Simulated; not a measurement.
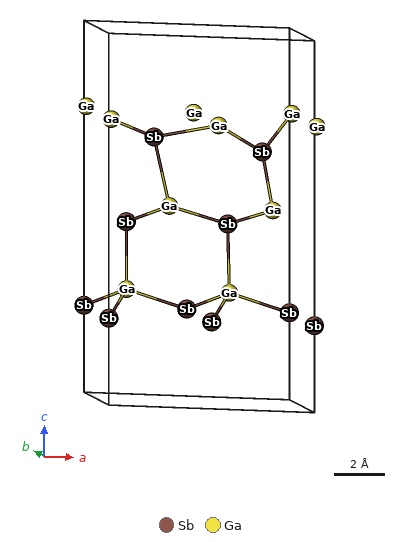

The input geometry (ball-and-stick view of the cell of the calculation, with the vacuum cut short, seen slightly off an axis). An atom can appear more than once, as a periodic image.

# Geometry relaxation of GaSb (part 1 of 3)

System: GaSb (slab, 12 atoms in the cell).
Method: DFT PBEsol, scalar-relativistic, plane waves, PAW, no spin polarisation.

The structure derives from an entry of the Crystallography Open Database. The input holds or restrains some coordinates. It belongs to a series of runs on one base structure; here: upper atoms moved at random (sigma 0.25 Å), then relaxed.

Input
```yaml
crystal:
  lattice:
    - [8.6425817921, 0.0, 0.0]
    - [-2.160645448, 3.7423476931, 0.0]
    - [0.0, 0.0, 22.9387182941]
  atoms:
    - { symbol: Sb, position: [0.5, 0.0, 0.3269581109] }
    - { symbol: Sb, position: [0.0, 0.0, 0.3269581109] }
    - { symbol: Ga, position: [0.1666666667, 0.6666666667, 0.365411864] }
    - { symbol: Ga, position: [0.6666666667, 0.6666666667, 0.365411864] }
    - { symbol: Sb, position: [0.6566071373, 0.6481468468, 0.487773828] }
    - { symbol: Sb, position: [0.1668048278, 0.6736531061, 0.4846880385] }
    - { symbol: Ga, position: [0.3358939583, 0.3419803694, 0.5222543653] }
    - { symbol: Ga, position: [0.8371917221, 0.327857171, 0.5213859203] }
    - { symbol: Sb, position: [0.785633921, 0.3225621061, 0.6244835616] }
    - { symbol: Sb, position: [0.245388709, 0.2131281053, 0.6462211999] }
    - { symbol: Ga, position: [0.5386346043, 0.0410257971, 0.6743927177] }
    - { symbol: Ga, position: [0.0076967173, -0.0266491942, 0.6802004251] }
basis:
  ecutwfc: 420
kpoints:
  mp_grid: { grid: [5, 9, 1] }
hamiltonian:
  xc: pbesol
scf:
  occupations: { method: gaussian, width: 0.1 }
output:
  forces: true
  eigenvalues: true
  write_density: true
  write_potential: true
  elf: true
  volumetric_format: npy
relax:
  adjacent_minimum: "off"
  f_tol: 0.02
  max_steps: 90
  constraints: [{ sites: [0, 1, 2, 3] }]
efield:
  axis: 3
  dipole_correction: true
  ramp_width: 0.04
```

Launched with:
```bash
dft run input.yaml --threads 4 --pin off --max-ram 10240MiB --backend cpu --events-out ev --progress --plain --runs-dir out
```

Log
```
Engine: dft, x86_64-unknown-linux-gnu
Pseudopotentials: kind: paw
Pseudopotential: Sb, paw, valence charge 15, recommended cutoff 420 eV (normal), Sb.paw
Pseudopotential: Ga, paw, valence charge 13, recommended cutoff 420 eV (normal), Ga.paw
Functional definition: PBEsol
  exchange = pbesol_x
  correlation = pbesol_c
Crystal: 12 atoms, lattice volume = 741.919 Å³
Basis set: ecut = 420 eV, 14487 PW (Γ), exchange–correlation on 120×60×320 points (8 copies of the dense FFT grid, shifted against one another)
Bands: 101, of which v1, the nominal top of the filled ones, is band 84 counted from 1 (83 counted from 0)
Symmetry: 1 space group operations
Space group: P1 (ITA 1), of the structure as read, at distance tolerance 9.1e-5 Å
k-points: 23 of 45 (time reversal used)
Non-local potential: Sb, projectors of the file, l = 0: 2, l = 1: 2, l = 2: 2, l = 3: 2
Non-local potential: Ga, projectors of the file, l = 0: 2, l = 1: 2, l = 2: 3, l = 3: 1
PAW form: soft (Blöchl's): semilocal exchange-correlation on the pseudo side does not see the compensation charge
PAW frozen core: Sb, regenerated for the run's functional, and the local potential with it (the file was generated under x = pbe(κ = 0.804, μ = 0.2195149727645171), c = pbe(β = 0.06672455060314922))
PAW frozen core: Ga, regenerated for the run's functional, and the local potential with it (the file was generated under x = pbe(κ = 0.804, μ = 0.2195149727645171), c = pbe(β = 0.06672455060314922))
PAW one-centre angular grid: Sb, 590 points (default); XC on 64 Gauss nodes
PAW one-centre angular grid: Ga, 590 points (default); XC on 64 Gauss nodes
Initial density: superposition of atomic densities (neutral atoms: chi_scale 0, normalization atom), corrected by the library's trained network
Initial wavefunctions: pseudopotential atomic-orbital guess
Functional: x = pbesol(κ = 0.804, μ = 0.12345679012345678), c = pbesol(β = 0.046)
SCF iter   1: F=—  HF=-60899.657998 eV  |F-HF|=—  |Δ(HF+E_count)|=         —  Δρ=3.24e-3  dr2=1.39e0  ethr=1.77e-3  p=0.162 e·Å  D=3.95e-2 V/Å  ΔV_dip=-0.91 eV  dr2_dipole=7.61e-1  V_vac-E_F(+/−)=4.31/5.22 eV  ⟨swp⟩=6.8  Hψ=9858  notcnv=0  defer=34
efield: sawtooth ramp at fractional position 0.9836 (placed from the atoms, in the widest stretch of the axis that holds none; the zero of the levels goes with the place), width 0.0400; the density the first Hamiltonian is built on has a dipole p = 0.162 e·Å; the dipole correction subtracts the counter field D = 3.95e-2 V/Å, which shifts the + side's vacuum level by -0.91 eV against the − side's; the planar-averaged density in the ramp window peaks in size at 5.9e-5 e/Å³
preconditioner: auto → LDOS  [metal: Δε(μ)=0.092 eV  Ē_g=13.355 eV  σ=0.100 eV  W_gap=0.47  n_scr=120 (ndim 8)  ℏωp=14.2 eV  f_vac=0.507  D(μ)=3.08/eV (n_scr^D=8)  β→1.0]
SCF iter   2: F=—  HF=-60899.711853 eV  |F-HF|=—  |Δ(HF+E_count)|=   5.39e-2  Δρ=4.21e-3  dr2=4.02e0  ethr=8.26e-4  p=0.230 e·Å  D=5.62e-2 V/Å  ΔV_dip=-1.29 eV  dr2_dipole=2.68e0  V_vac-E_F(+/−)=4.20/5.49 eV  ⟨swp⟩=2.1  Hψ=2851  notcnv=0  defer=217  recentre
SCF iter   3: F=—  HF=-60899.611660 eV  |F-HF|=—  |Δ(HF+E_count)|=   1.00e-1  Δρ=1.26e-3  dr2=1.91e-1  ethr=8.26e-4  p=0.168 e·Å  D=4.11e-2 V/Å  ΔV_dip=-0.94 eV  dr2_dipole=1.02e-1  V_vac-E_F(+/−)=4.31/5.25 eV  ⟨swp⟩=2.0  Hψ=2416  notcnv=0  defer=210
SCF iter   4: F=—  HF=-60899.609571 eV  |F-HF|=—  |Δ(HF+E_count)|=   2.09e-3  Δρ=4.67e-4  dr2=2.75e-3  ethr=1.14e-4  p=0.168 e·Å  D=4.09e-2 V/Å  ΔV_dip=-0.94 eV  dr2_dipole=2.38e-4  V_vac-E_F(+/−)=4.31/5.25 eV  ⟨swp⟩=1.3  Hψ=2688  notcnv=0  defer=173
SCF iter   5: F=—  HF=-60899.608688 eV  |F-HF|=—  |Δ(HF+E_count)|=   8.83e-4  Δρ=1.55e-4  dr2=1.52e-3  ethr=1.64e-6  p=0.167 e·Å  D=4.08e-2 V/Å  ΔV_dip=-0.94 eV  dr2_dipole=9.39e-4  V_vac-E_F(+/−)=4.32/5.26 eV  ⟨swp⟩=2.0  Hψ=4045  notcnv=0  defer=173
SCF iter   6: F=—  HF=-60899.608648 eV  |F-HF|=—  |Δ(HF+E_count)|=   4.00e-5  Δρ=6.75e-5  dr2=1.93e-4  ethr=9.06e-7  p=0.166 e·Å  D=4.06e-2 V/Å  ΔV_dip=-0.93 eV  dr2_dipole=1.12e-4  V_vac-E_F(+/−)=4.33/5.26 eV  ⟨swp⟩=2.0  Hψ=2276  notcnv=0  defer=177
iter 7 did not close the SCF: its close was put off until two iterations running show no level that it waits for move by more than its bar (scf_convergence_deferred on its scf_iter line)
SCF iter   7: F=-60899.608632 eV  HF=-60899.608638 eV  |F-HF|=5.68e-6  |Δ(HF+E_count)|=   1.05e-5  Δρ=2.35e-5  dr2=6.93e-6  ethr=5.95e-9  p=0.166 e·Å  D=4.04e-2 V/Å  ΔV_dip=-0.93 eV  dr2_dipole=2.49e-6  V_vac-E_F(+/−)=4.33/5.26 eV  ⟨swp⟩=21.7  Hψ=24431  notcnv=0
SCF iter   8: F=-60899.608638 eV  HF=-60899.608639 eV  |F-HF|=8.90e-7  |Δ(HF+E_count)|=   1.09e-6  Δρ=8.29e-6  dr2=1.45e-6  ethr=4.13e-9  p=0.166 e·Å  D=4.04e-2 V/Å  ΔV_dip=-0.93 eV  dr2_dipole=5.10e-7  V_vac-E_F(+/−)=4.33/5.26 eV  ⟨swp⟩=12.8  Hψ=19098  notcnv=0
SCF 1 converged in 8 iterations: F = -60899.608638 eV  dr2 = 1.45e-6
  greatest PAW one-centre occupation: 0.999 electrons in one spin orbital (limit 2), on the Sb atom at site 9 (counted from 0), in its partial waves of l = 2
relax step   1: F+E_penalty+E_count = -60899.60863785 eV  Δ(F+E_penalty+E_count) = +0.000e0 eV  max|allowed force component| = 1.325e1 eV/Å  Δτ_max = 0.0000 Å  (8 SCF iters, dr2 threshold 1.00e-5 eV, accepted)
Initial density: handed on by an earlier stage of this run
Initial wavefunctions: those handed on with the density
iter 1 solved again at ethr=1.68e-4 eV; its pass at ethr=3.10e-3 eV (dr2=2.82e-1 eV) is discarded
SCF iter   1: F=—  HF=-60903.905415 eV  |F-HF|=—  |Δ(HF+E_count)|=         —  Δρ=4.77e-3  dr2=2.81e-1  ethr=1.68e-4  p=0.166 e·Å  D=4.04e-2 V/Å  ΔV_dip=-0.93 eV  dr2_dipole=5.24e-2  V_vac-E_F(+/−)=4.28/5.21 eV  ⟨swp⟩=1.0  Hψ=9945  notcnv=0  defer=188
efield: sawtooth ramp at fractional position 0.9836 (handed on by an earlier solve), width 0.0400; the density the first Hamiltonian is built on has a dipole p = 0.166 e·Å; the dipole correction subtracts the counter field D = 4.04e-2 V/Å, which shifts the + side's vacuum level by -0.93 eV against the − side's; the planar-averaged density in the ramp window peaks in size at 6.1e-6 e/Å³
preconditioner: auto → LDOS  [metal: Δε(μ)=0.057 eV  Ē_g=13.329 eV  σ=0.100 eV  W_gap=0.31  n_scr=120 (ndim 8)  ℏωp=14.2 eV  f_vac=0.506  D(μ)=5.85/eV (n_scr^D=22)  β→1.0]
SCF iter   2: F=—  HF=-60903.875710 eV  |F-HF|=—  |Δ(HF+E_count)|=   2.97e-2  Δρ=2.75e-3  dr2=9.40e-2  ethr=1.67e-4  p=0.187 e·Å  D=4.55e-2 V/Å  ΔV_dip=-1.04 eV  dr2_dipole=3.73e-4  V_vac-E_F(+/−)=4.17/5.22 eV  ⟨swp⟩=2.9  Hψ=4301  notcnv=0  defer=188
SCF iter   3: F=—  HF=-60903.854057 eV  |F-HF|=—  |Δ(HF+E_count)|=   2.17e-2  Δρ=9.52e-4  dr2=1.16e-2  ethr=5.59e-5  p=0.183 e·Å  D=4.47e-2 V/Å  ΔV_dip=-1.03 eV  dr2_dipole=6.80e-4  V_vac-E_F(+/−)=4.20/5.22 eV  ⟨swp⟩=2.0  Hψ=4404  notcnv=0  defer=195
SCF iter   4: F=—  HF=-60903.850565 eV  |F-HF|=—  |Δ(HF+E_count)|=   3.49e-3  Δρ=2.95e-4  dr2=1.40e-3  ethr=6.91e-6  p=0.184 e·Å  D=4.48e-2 V/Å  ΔV_dip=-1.03 eV  dr2_dipole=9.50e-5  V_vac-E_F(+/−)=4.19/5.21 eV  ⟨swp⟩=2.0  Hψ=3957  notcnv=0  defer=195
SCF iter   5: F=—  HF=-60903.850514 eV  |F-HF|=—  |Δ(HF+E_count)|=   5.13e-5  Δρ=1.60e-4  dr2=4.81e-4  ethr=8.31e-7  p=0.185 e·Å  D=4.50e-2 V/Å  ΔV_dip=-1.03 eV  dr2_dipole=7.81e-5  V_vac-E_F(+/−)=4.18/5.22 eV  ⟨swp⟩=2.0  Hψ=3949  notcnv=0  defer=195
SCF iter   6: F=-60903.850373 eV  HF=-60903.850447 eV  |F-HF|=7.31e-5  |Δ(HF+E_count)|=   6.72e-5  Δρ=6.65e-5  dr2=9.56e-5  ethr=5.95e-8  p=0.185 e·Å  D=4.51e-2 V/Å  ΔV_dip=-1.03 eV  dr2_dipole=6.69e-6  V_vac-E_F(+/−)=4.18/5.21 eV  ⟨swp⟩=20.9  Hψ=25443  notcnv=0
SCF 2 converged in 6 iterations: F = -60903.850373 eV  dr2 = 9.56e-5
  greatest PAW one-centre occupation: 0.997 electrons in one spin orbital (limit 2), on the Sb atom at site 8 (counted from 0), in its partial waves of l = 2
relax step   2: F+E_penalty+E_count = -60903.85037339 eV  Δ(F+E_penalty+E_count) = -4.242e0 eV  max|allowed force component| = 3.580e0 eV/Å  Δτ_max = 0.1949 Å  (6 SCF iters, dr2 threshold 1.00e-4 eV, accepted)
[... from here on the SCF iterations and repeated set-up lines of each step are left out, up to the last step ...]
SCF 3 converged in 7 iterations: F = -60905.338465 eV  dr2 = 2.60e-5
relax step   3: F+E_penalty+E_count = -60905.33846539 eV  Δ(F+E_penalty+E_count) = -1.488e0 eV  max|allowed force component| = 1.646e0 eV/Å  Δτ_max = 0.1944 Å  (7 SCF iters, dr2 threshold 1.00e-4 eV, accepted)
SCF 4 converged in 6 iterations: F = -60905.827169 eV  dr2 = 1.38e-5
relax step   4: F+E_penalty+E_count = -60905.82716911 eV  Δ(F+E_penalty+E_count) = -4.887e-1 eV  max|allowed force component| = 3.400e-1 eV/Å  Δτ_max = 0.1948 Å  (6 SCF iters, dr2 threshold 1.00e-4 eV, accepted)
SCF 5 converged in 7 iterations: F = -60905.898898 eV  dr2 = 3.85e-6
relax step   5: F+E_penalty+E_count = -60905.89889846 eV  Δ(F+E_penalty+E_count) = -7.173e-2 eV  max|allowed force component| = 1.951e-1 eV/Å  Δτ_max = 0.1947 Å  (7 SCF iters, dr2 threshold 7.23e-6 eV, accepted)
SCF 6 converged in 8 iterations: F = -60905.927213 eV  dr2 = 1.27e-7
relax step   6: F+E_penalty+E_count = -60905.92721290 eV  Δ(F+E_penalty+E_count) = -2.831e-2 eV  max|allowed force component| = 1.491e-1 eV/Å  Δτ_max = 0.1958 Å  (8 SCF iters, dr2 threshold 2.38e-6 eV, accepted)
SCF 7 converged in 5 iterations: F = -60905.931799 eV  dr2 = 5.64e-7
relax step   7: F+E_penalty+E_count = -60905.93179940 eV  Δ(F+E_penalty+E_count) = -4.587e-3 eV  max|allowed force component| = 3.322e-2 eV/Å  Δτ_max = 0.0603 Å  (5 SCF iters, dr2 threshold 7.32e-6 eV, accepted)
SCF 8 converged in 7 iterations: F = -60905.931632 eV  dr2 = 5.31e-8
relax step   8: F+E_penalty+E_count = -60905.93163151 eV  Δ(F+E_penalty+E_count) = +1.679e-4 eV  max|allowed force component| = 6.677e-2 eV/Å  Δτ_max = 0.0437 Å  (7 SCF iters, rejected (line search))
SCF 9 converged in 7 iterations: F = -60905.931800 eV  dr2 = 1.17e-8
relax step   9: F+E_penalty+E_count = -60905.93179981 eV  Δ(F+E_penalty+E_count) = -4.094e-7 eV  max|allowed force component| = 3.323e-2 eV/Å  Δτ_max = 0.0000 Å  (7 SCF iters, accepted)
SCF 10 converged in 7 iterations: F = -60905.931631 eV  dr2 = 4.51e-8
relax step  10: F+E_penalty+E_count = -60905.93163093 eV  Δ(F+E_penalty+E_count) = +1.689e-4 eV  max|allowed force component| = 6.674e-2 eV/Å  Δτ_max = 0.0436 Å  (7 SCF iters, rejected (line search))
SCF 11 converged in 6 iterations: F = -60905.932485 eV  dr2 = 6.83e-8
relax step  11: F+E_penalty+E_count = -60905.93248459 eV  Δ(F+E_penalty+E_count) = -6.848e-4 eV  max|allowed force component| = 5.390e-3 eV/Å  Δτ_max = 0.0211 Å  (6 SCF iters, accepted)
SCF 12 converged in 6 iterations: F = -60905.932713 eV  dr2 = 1.60e-8
relax step  12: F+E_penalty+E_count = -60905.93271345 eV  Δ(F+E_penalty+E_count) = -2.289e-4 eV  max|allowed force component| = 7.500e-3 eV/Å  Δτ_max = 0.0229 Å  (6 SCF iters, accepted)
SCF iter   1: F=—  HF=-60905.933032 eV  |F-HF|=—  |Δ(HF+E_count)|=         —  Δρ=6.41e-4  dr2=1.59e-3  ethr=9.42e-6  p=0.211 e·Å  D=5.16e-2 V/Å  ΔV_dip=-1.18 eV  dr2_dipole=2.78e-5  V_vac-E_F(+/−)=4.09/5.28 eV  ⟨swp⟩=3.0  Hψ=4728  notcnv=0  defer=209
efield: sawtooth ramp at fractional position 0.9836 (handed on by an earlier solve), width 0.0400; the density the first Hamiltonian is built on has a dipole p = 0.211 e·Å; the dipole correction subtracts the counter field D = 5.16e-2 V/Å, which shifts the + side's vacuum level by -1.18 eV against the − side's; the planar-averaged density in the ramp window peaks in size at 8.9e-6 e/Å³
preconditioner: auto → LDOS  [metal: Δε(μ)=0.032 eV  Ē_g=13.283 eV  σ=0.100 eV  W_gap=0.18  n_scr=120 (ndim 8)  ℏωp=14.2 eV  f_vac=0.510  D(μ)=4.71/eV (n_scr^D=16)  β→1.0]
SCF iter   2: F=—  HF=-60905.932808 eV  |F-HF|=—  |Δ(HF+E_count)|=   2.24e-4  Δρ=9.69e-5  dr2=1.22e-4  ethr=9.48e-7  p=0.212 e·Å  D=5.16e-2 V/Å  ΔV_dip=-1.18 eV  dr2_dipole=1.14e-5  V_vac-E_F(+/−)=4.09/5.28 eV  ⟨swp⟩=2.0  Hψ=3846  notcnv=0  defer=209
SCF iter   3: F=—  HF=-60905.932801 eV  |F-HF|=—  |Δ(HF+E_count)|=   6.26e-6  Δρ=5.01e-5  dr2=5.37e-5  ethr=7.24e-8  p=0.211 e·Å  D=5.15e-2 V/Å  ΔV_dip=-1.18 eV  dr2_dipole=9.45e-8  V_vac-E_F(+/−)=4.10/5.28 eV  ⟨swp⟩=2.3  Hψ=4084  notcnv=0  defer=209
SCF iter   4: F=—  HF=-60905.932820 eV  |F-HF|=—  |Δ(HF+E_count)|=   1.81e-5  Δρ=1.01e-5  dr2=1.06e-6  ethr=3.20e-8  p=0.211 e·Å  D=5.15e-2 V/Å  ΔV_dip=-1.18 eV  dr2_dipole=6.55e-8  V_vac-E_F(+/−)=4.10/5.28 eV  ⟨swp⟩=2.0  Hψ=4017  notcnv=0  defer=209
SCF iter   5: F=—  HF=-60905.932820 eV  |F-HF|=—  |Δ(HF+E_count)|=   5.64e-8  Δρ=2.96e-6  dr2=1.06e-7  ethr=5.95e-11  p=0.211 e·Å  D=5.15e-2 V/Å  ΔV_dip=-1.18 eV  dr2_dipole=2.13e-9  V_vac-E_F(+/−)=4.10/5.28 eV  ⟨swp⟩=18.7  Hψ=21771  notcnv=0
SCF iter   6: F=-60905.932820 eV  HF=-60905.932820 eV  |F-HF|=1.34e-8  |Δ(HF+E_count)|=   8.71e-8  Δρ=1.37e-6  dr2=1.87e-8  ethr=5.95e-11  p=0.211 e·Å  D=5.15e-2 V/Å  ΔV_dip=-1.18 eV  dr2_dipole=3.95e-11  V_vac-E_F(+/−)=4.10/5.28 eV  ⟨swp⟩=11.1  Hψ=16854  notcnv=0
SCF 13 converged in 6 iterations: F = -60905.932820 eV  dr2 = 1.87e-8
relax step  13: F+E_penalty+E_count = -60905.93281969 eV  Δ(F+E_penalty+E_count) = -1.062e-4 eV  max|allowed force component| = 4.937e-3 eV/Å  Δτ_max = 0.0230 Å  (6 SCF iters, accepted)
```

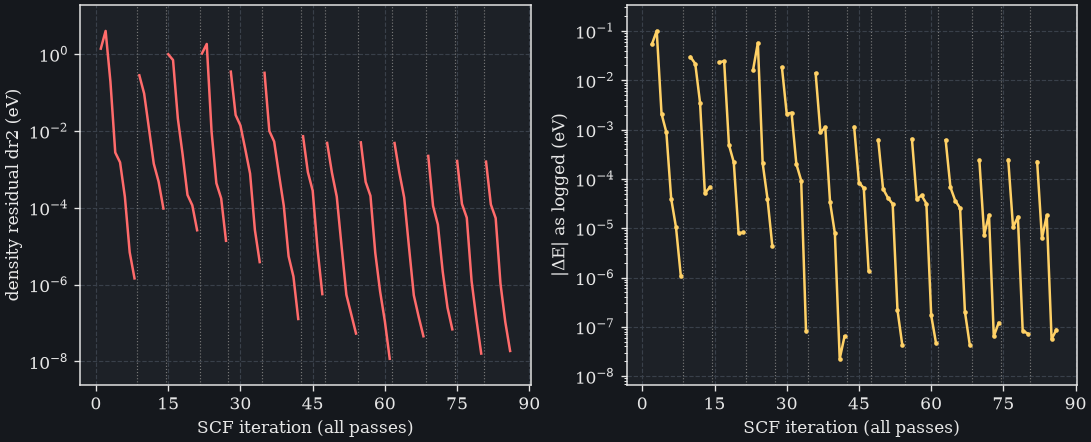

Convergence of the self-consistent field: density residual dr2 and size of the energy change against the SCF iteration. The dotted lines part the SCF passes of the relaxation: geometry steps, rejected trials and re-solves on a re-selected basis. The 13 passes take 5 to 8 iterations each, 86 in all.

The PBEsol relaxation behind this (12 atoms in its input) took 22 min of wall time on 4 threads of AMD EPYC 7R43 (Zen 3), with a peak memory of 2.6 GiB. The host was shared, and the program was a development build.
